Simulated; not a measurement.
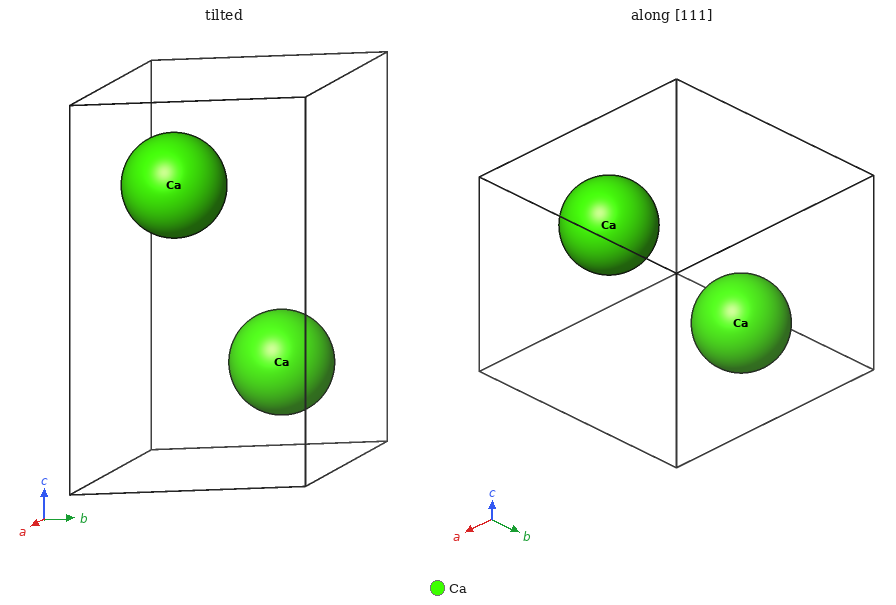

The crystal in a spheres-only representation, seen slightly off an axis and along [111]. The unit cell is outlined; an atom on or near a face, edge or corner is repeated at each equivalent position.

- The element is calcium.
- Strictly the space group is Cmcm (No. 63, within 0.01 Å). It is a distorted form of a primitive hexagonal structure, space group P6_3/mmc (No. 194) within 0.25 Å: hexagonal close-packed (Mg type).
- The cell holds two atoms.
- Around each Ca lie twelve Ca in an anticuboctahedral arrangement.

Starting structure: a structure based on an entry of the Materials Project. Earlier steps of the study may have refined or changed the cell and positions. The program was used for an electronic-structure calculation on it.

The PBE single point behind this (2 atoms in its input) needed 1.2 s on 2 threads of Arm Neoverse V1, with a peak memory of 0.33 GiB. The host was shared, and the program was a development build.
